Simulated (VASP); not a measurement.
ZnCdSe$_{2}$

```
Zn Cd Se
1.0
     4.15045    0.00000    0.00000
     0.00000    4.15045    0.00000
     0.00000    0.00000    5.96197
Zn Cd Se
1 1 2
Direct
  0.50000 0.50000 0.50000
  0.00000 0.00000 0.00000
  0.00000 0.50000 0.72608
  0.50000 0.00000 0.27392
```

Space group P-4m2; a cell that goes back to a database of computed crystals (as listed there, or changed since), not necessarily the ambient phase; computed pressure about −3 GPa in this cell.

Theory: VASP, Kohn-Sham DFT of a periodic cell, LDA, VASP PAW LDA potentials, recommended.

What will maps of the valence pseudo-density and electron localisation function show?

Answer. Zn–Se (2.47 Å): ρ is about 0.44 e/Å³ halfway; the ELF is about 0.60 at the midpoint.

Does the calculation make it a metal, or give it a gap?

Answer. It is gapped, with a Kohn–Sham gap of 0.55 eV at the computed k-points (the band edges may lie off the mesh, which would make the gap smaller).

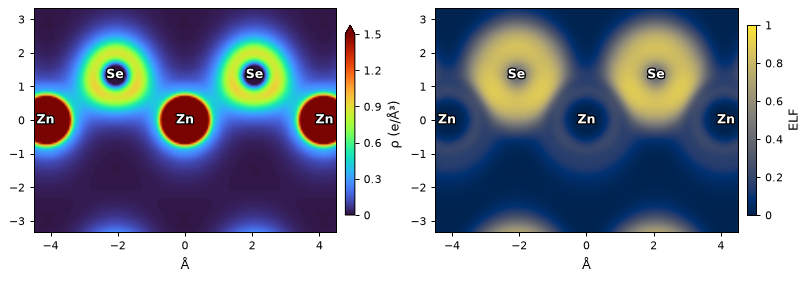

Computed valence pseudo-density and electron localisation function on the (010) plane of the conventional cell, in this order. 

Core electrons are frozen (PAW), and the valence fields are smoothed inside the atomic spheres.

The LDA single point behind this (4 atoms in its input) took 62 s of wall time on one MPI rank of Intel Xeon Platinum 8559C (Emerald Rapids). Command: `mpirun -np 1 vasp_std > vasp.out`. The host was shared with other jobs.
